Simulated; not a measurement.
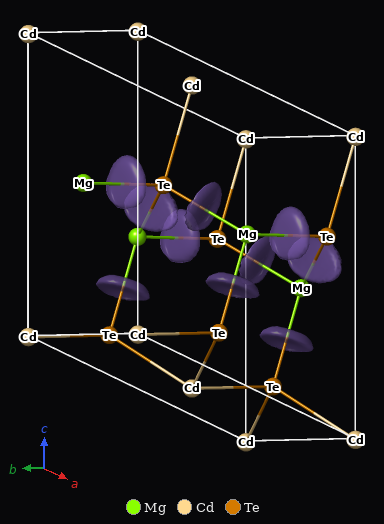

*MgCdTe2. Isosurface of the electron localisation function at 0.8 (purple), seen at an oblique angle. Core shells and regions of very low density are left out. Sticks mark near contacts.*

Space group Cm; a structure from a database of computed crystals, not necessarily the ambient phase; started from the database structure prototype, which need not be the ambient phase; changed on purpose from its base cell (uniaxial x strain -4.1%).

These are results of DFT, HSE06, plane waves, PAW, not measurements.

Question: Identify the bonds, lone pairs and shells in this picture.

Answer: The surface consists of eight lobes of the valence shell of Te pointing towards Mg (polar bonds), counted in one cell of 8 atoms. Any copies at cell faces, edges or corners count once. Along the contacts the grid gives the following. Mg–Te (2.76 Å): the ELF peaks at about 0.85 in the valence shell of Te, 1.4 Å from its nucleus, and is about 0.85 at the midpoint. Cd–Te (2.80 Å): the ELF is about 0.50 at the midpoint and 0.15 at its lowest between the atoms.

Run time: the HSE06 single point behind this (4 atoms in its input) took 2 min of wall time on 4 threads of Arm Neoverse V2, with a peak memory of 3.2 GiB. Command: `dft run input.yaml --threads 4 --pin off --max-ram 4608MiB --backend cpu --events-out ev --progress --plain --runs-dir out`. The host was shared, so the time is rough. The program was a development build.
